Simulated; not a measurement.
**MgO: 7 runs along one coordinate**

System: MgO (Cmcm, 4 atoms in the cell).
Method: DFT LDA, scalar-relativistic, plane waves, PAW, no spin polarisation.

The 7 runs differ only in the geometry, by a strain of the cell at fixed fractional positions. Against run 4, the strain is εxx = η. The structure derives from a Materials Project entry.

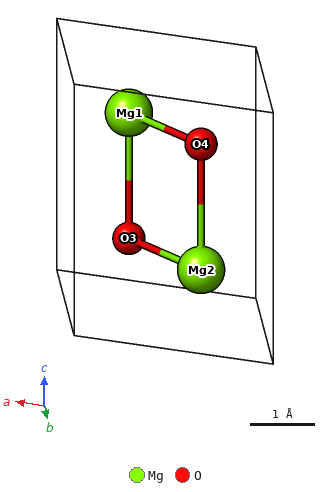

Figure 1. The structure of run 4 (ball-and-stick view of the cell of the calculation, seen at an oblique angle; atoms are numbered from 1 in the order of the input).

## Input of run 4
```yaml
crystal:
  lattice:
    - [3.503809752, 0.0, 0.0]
    - [-1.751904876, 3.0192917963, 0.0]
    - [0.0, 0.0, 4.17804122]
  atoms:
    - { symbol: Mg, position: [0.6666666667, 0.3333333333, 0.75] }
    - { symbol: Mg, position: [0.3333333333, 0.6666666667, 0.25] }
    - { symbol: O, position: [0.6666666667, 0.3333333333, 0.25] }
    - { symbol: O, position: [0.3333333333, 0.6666666667, 0.75] }
basis:
  ecutwfc: 420
kpoints:
  mp_grid: { grid: [6, 6, 6] }
hamiltonian:
  xc: lda
scf:
  occupations: { method: gaussian, width: 0.05 }
output:
  forces: true
  stress: true
  eigenvalues: true
```

Command:
```bash
dft run input.yaml --threads 1 --pin off --max-ram 2560MiB --backend cpu --events-out ev --progress --plain --runs-dir out
```

Run 5 differs from it as follows:
```diff
-    - [3.503809752, 0.0, 0.0]
-    - [-1.751904876, 3.0192917963, 0.0]
+    - [3.5386735306, 0.0, 0.0]
+    - [-1.7693367653, 3.0192917963, 0.0]
```

## Results, with one run withheld

| run | strain parameter η (%) | free energy per atom, from the lowest run given (meV) | pressure (GPa) | gap on the mesh (eV) |
| --- | --- | --- | --- | --- |
| 1 | −2.4876 | 0.14 | −1.39 | 3.43 |
| 2 | −1.9900 | 0.00 | −2.09 | 3.41 |
| 3 | −1.4925 | 0.33 | −2.76 | 3.38 |
| 4 | 0.0000 | 3.79 | −4.62 | 3.32 |
| 5 | 0.9950 | ? | ? | ? |
| 6 | 1.2438 | 9.25 | −6.02 | 3.26 |
| 7 | 1.4925 | 10.65 | −6.29 | 3.25 |

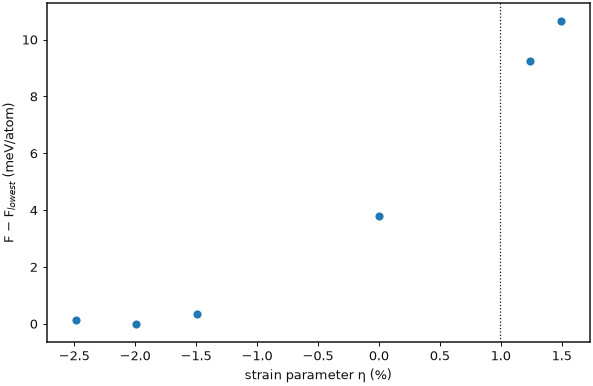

Figure 2. Free energy per atom of the runs given; the dotted line marks run 5.

Fit the runs given and predict run 5.

A cubic polynomial in the coordinate, fitted to the 6 runs given, misses them by at most 0.02 meV per atom. With x = η + 0.5390, it reads F = 2.1186 + 2.6594 x + 0.79902 x² − 0.022182 x³ (meV per atom). At run 5 it gives 8.00 meV per atom, and the run itself gives 7.97. The fit has its minimum at η = −2.1015 %. The gap on the mesh goes, without turning, from 3.43 eV in run 1 to 3.25 eV in run 7; run 5 has 3.27 eV. These are gaps of this functional on this mesh, which can miss the band edges; they aren't the measured gap.

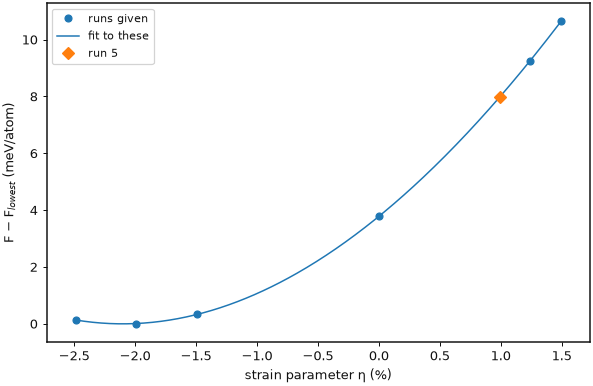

Figure 3. The fit and the withheld run.

## Output, shortened to warnings, some set-up lines, iterations and results (run 5)
```
Basis set: ecut = 420 eV, 847 PW (Γ)
Symmetry: 8 space group operations
k-points: 52 of 216
Initial density: superposition of atomic densities (neutral atoms: chi_scale 0, normalization atom), corrected by the library's trained network
[...]
SCF iter   1: F=—  HF=-4919.813855 eV  |F-HF|=—  |Δ(HF+E_count)|=         —  Δρ=1.64e-2  dr2=1.02e-1  ethr=1.77e-3  ⟨swp⟩=5.6  Hψ=4830  notcnv=0
SCF iter   2: F=—  HF=-4919.779763 eV  |F-HF|=—  |Δ(HF+E_count)|=   3.41e-2  Δρ=4.61e-3  dr2=2.89e-3  ethr=3.19e-4  ⟨swp⟩=2.2  Hψ=1939  notcnv=0
SCF iter   3: F=—  HF=-4919.778162 eV  |F-HF|=—  |Δ(HF+E_count)|=   1.60e-3  Δρ=1.79e-3  dr2=8.83e-4  ethr=9.04e-6  ⟨swp⟩=2.0  Hψ=1784  notcnv=0
SCF iter   4: F=—  HF=-4919.777865 eV  |F-HF|=—  |Δ(HF+E_count)|=   2.97e-4  Δρ=4.28e-4  dr2=5.14e-5  ethr=2.76e-6  ⟨swp⟩=2.0  Hψ=1812  notcnv=0
SCF iter   5: F=—  HF=-4919.777854 eV  |F-HF|=—  |Δ(HF+E_count)|=   1.08e-5  Δρ=5.26e-5  dr2=6.25e-7  ethr=1.61e-7  ⟨swp⟩=2.0  Hψ=1451  notcnv=0
SCF iter   6: F=-4919.777854 eV  HF=-4919.777854 eV  |F-HF|=1.06e-10  |Δ(HF+E_count)|=   1.51e-7  Δρ=3.12e-6  dr2=3.24e-9  ethr=3.13e-10  ⟨swp⟩=5.0  Hψ=4183  notcnv=0
SCF 1 converged in 6 iterations: F = -4919.777854 eV  dr2 = 3.24e-9
SCF converged after 6 iterations
Free energy (F): -4919.777854 eV
Harris-Foulkes:  -4919.777854 eV  (|F-HF|=1.06e-10)
Internal energy: -4919.777854 eV  (E = F + TS)
E sigma→0 (E₀):  -4919.777854 eV
Fermi energy:    7.288962 eV
--- Per-component energies (eV) ---
  E_band       = -657.528583
  E_kinetic    = 507.244360
  E_local      = -3664.532615  (includes V_loc(G=0)·N_el)
  E_nonlocal   = 291.307737
  E_hartree    = 1301.576873
  E_xc         = -206.126208
  E_vxc        = -266.015691  (∫ρ·V_xc dr)
  E_paw        = -835.940838  (= ΣΔE_a)
  E_vpaw       = -128.690938  (= ΣTr[D̂ρ^β])
  E_aug_tail   = 0.005098  (compensation charges beyond the density's cutoff)
  E_ewald      = -2313.807062
  E_core_change = 0.494802  (= ΣΔE_core)
  E_smearing   = -0.000000  (= −TS)
  E_closure    = -0.000000  (closes the sum)
  Σ components = -4919.777854   (vs F -4919.777854, Δ=0.00e0)
--- Forces (eV/Å), atoms counted from 1 ---
  atom   1  Mg     0.00000000     0.09754183     0.00000000
  atom   2  Mg     0.00000000    -0.09754183     0.00000000
  atom   3  O      0.00000000     0.11307164     0.00000000
  atom   4  O      0.00000000    -0.11307164     0.00000000
  max |Σ_I F_I| component: 0.00e0 eV/Å
--- Stress (GPa, compression-positive) ---
       -7.199944       0.000000       0.000000
        0.000000      -4.796315       0.000000
        0.000000       0.000000      -5.254592
  P = ⅓ Tr σ = -5.7503 GPa (-57.503 kbar)
```

Time and hardware: 7 timed runs behind this (LDA single point; inputs of 4 atoms) needed 2.6 to 3.2 s of wall time each (median 3 s), on one thread of AMD EPYC (Zen 3). The hosts were shared, so the times are rough. The program was a development build.
